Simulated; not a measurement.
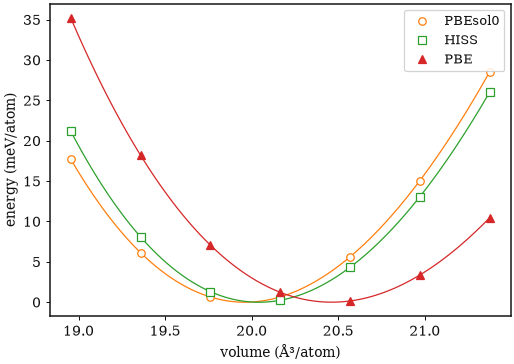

The plot gives the computed energy against volume, with one curve for each functional, for Si (space group Fd-3m).

Computed with an electronic-structure code: plane-wave DFT, no spin polarisation; energies at scaled volumes of the given cell, shape and fractions fixed, counted from the fit's minimum, third-order Birch-Murnaghan fit. All runs: no spin polarisation.

- occupations: Fermi–Dirac
- smearing width: 0.05 eV
- potentials: built-in PAW
- wave cutoff: 420 eV
- density cutoff: 1680 eV

Settings that differ: PBEsol0: k mesh 4×4×4; HISS: k mesh 4×4×4; PBE: k mesh 8×8×8.

Give the values behind the plot as a table.

PBEsol0:
```csv
volume (Å³/atom),energy (meV/atom)
18.95,17.74
19.36,6.15
19.76,0.66
20.16,0.65
20.57,5.60
20.97,15.06
21.37,28.51
```

HISS:
```csv
volume (Å³/atom),energy (meV/atom)
18.95,21.20
19.36,8.10
19.76,1.32
20.16,0.24
20.57,4.32
20.97,13.07
21.37,26.00
```

PBE:
```csv
volume (Å³/atom),energy (meV/atom)
18.95,35.22
19.36,18.22
19.76,7.08
20.16,1.23
20.57,0.15
20.97,3.37
21.37,10.45
```

Limits of the calculation: coarse k mesh (PBEsol0, HISS).

Time and hardware: 24 timed runs behind this (inputs of 2 atoms) took 0.84 to 37 s of wall time each (median 4.7 s), on 1 to 2 threads of various AMD EPYC and Intel Xeon processors. The hosts were shared with other jobs. The program was a development build.
